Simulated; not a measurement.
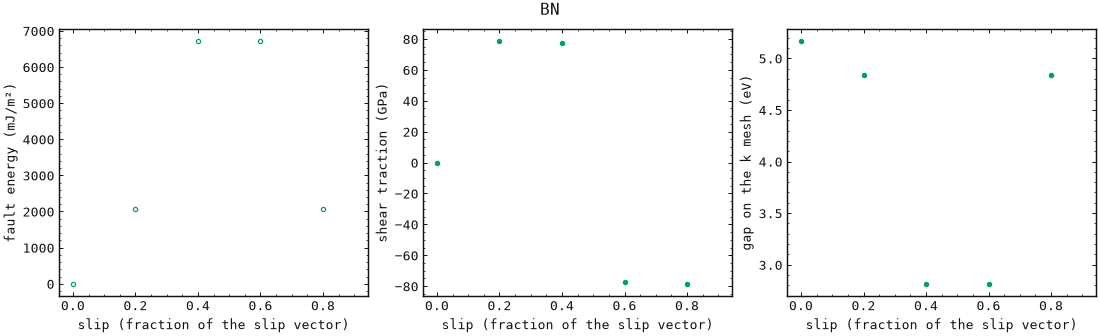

The figure shows the fault energy, shear traction and gap on the k mesh against slip for BN, space group P6_3mc (No. 186).

Starting cell:
```
CELL_PARAMETERS angstrom
-2.54101 0.00000 0.00000
-1.27051 -2.20058 0.00000
0.00000 0.00000 12.60989
ATOMIC_POSITIONS crystal
B 0.66667 0.66667 0.22904
B 0.66667 0.66667 0.56238
B 0.66667 0.66667 0.89571
B 0.33333 0.33333 0.06238
B 0.33333 0.33333 0.39571
B 0.33333 0.33333 0.72904
N 0.66667 0.66667 0.10422
N 0.66667 0.66667 0.43756
N 0.66667 0.66667 0.77089
N 0.33333 0.33333 0.93756
N 0.33333 0.33333 0.27089
N 0.33333 0.33333 0.60422
```

How it was computed, with an electronic-structure code: rigid slide of a crystal across a plane by tilting cell vector c, one fault a cell, unrelaxed, by plane-wave density functional theory with PAW datasets, free energies less that of the undisturbed cell; scalar-relativistic. Level: PBEsol, no spin polarisation.

```tsv
setting	value
wave cutoff	420 eV
k mesh	10×10×2
occupations	Gaussian
smearing width	0.05 eV
k shift	(0, 0, 0) (mesh steps)
start	relaxed
height of the cut	0 (fraction of cell vector c)
slip vector	(1, 0) (multiples of cell vectors a and b)
```

The points at slip 0.6, 0.7, 0.8 and 0.9 follow from computed ones by symmetry.

The points at slip 0.1, 0.3, 0.5, 0.7 and 0.9 are left out of the plot. What values does the calculation give there?

```tsv
slip (fraction of the slip vector)	fault energy (mJ/m²)	shear traction (GPa)	gap on the k mesh (eV)
0.1	530.0	41	5.053
0.3	4369.8	98	3.757
0.5	7797.5	0	2.610
0.7	4369.8	-98	3.757
0.9	530.0	-41	5.053
```

Timing: 6 of the runs behind this (PBEsol single point; inputs of 12 atoms) took 1.4 to 6.4 s of wall time each (median 4.7 s), on 2 threads of Intel Xeon 6975P-C (Granite Rapids). Launch command: `dft run input.yaml --threads 2 --pin off --max-ram 5120MiB --backend cpu --events-out ev --progress --plain --runs-dir out`. The hosts were shared, so the times are rough. The program was a development build.
